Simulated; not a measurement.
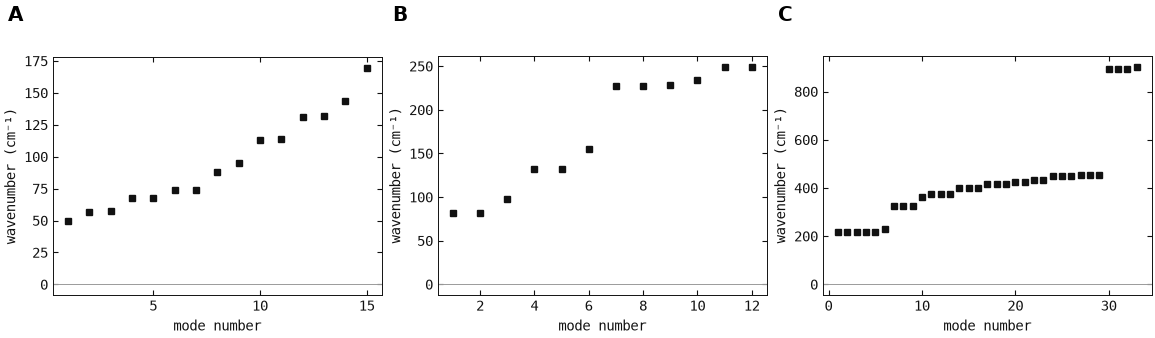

Each panel shows the zone-centre optical phonon frequencies (the three acoustic modes are left out) for one of these solids: BaAs₂Rh₂, I4/mmm (No. 139), 20.7 Å³/atom; Bi₂Pd, C2/m (No. 12), 24.8 Å³/atom; MgO₂, Pa-3 (No. 205), 9.5 Å³/atom.

How it was computed, with an electronic-structure code: harmonic phonon frequencies at the zone centre with atoms at rest in the given cell, without the long-range term of polar modes, the three translations left out, imaginary frequencies are negative; plane waves with PAW datasets, Γ-centred k mesh. Level: PBEsol, no spin polarisation.

Match the panels to the solids.

A is Bi₂Pd (modes from 50.0 to 169.4 cm⁻¹); B is BaAs₂Rh₂ (modes from 82.1 to 249.6 cm⁻¹); C is MgO₂ (modes from 216.1 to 903.8 cm⁻¹).

For BaAs₂Rh₂, limits of the calculation: metal sensitive to the k mesh.

For Bi₂Pd, limits of the calculation: metal sensitive to the k mesh.

Time and hardware: 3 timed runs behind this (PBEsol phonon) took 2.1 to 20 min of wall time each, on 2 to 4 threads of Arm Neoverse V1. The hosts were shared with other jobs. The program was a development build.
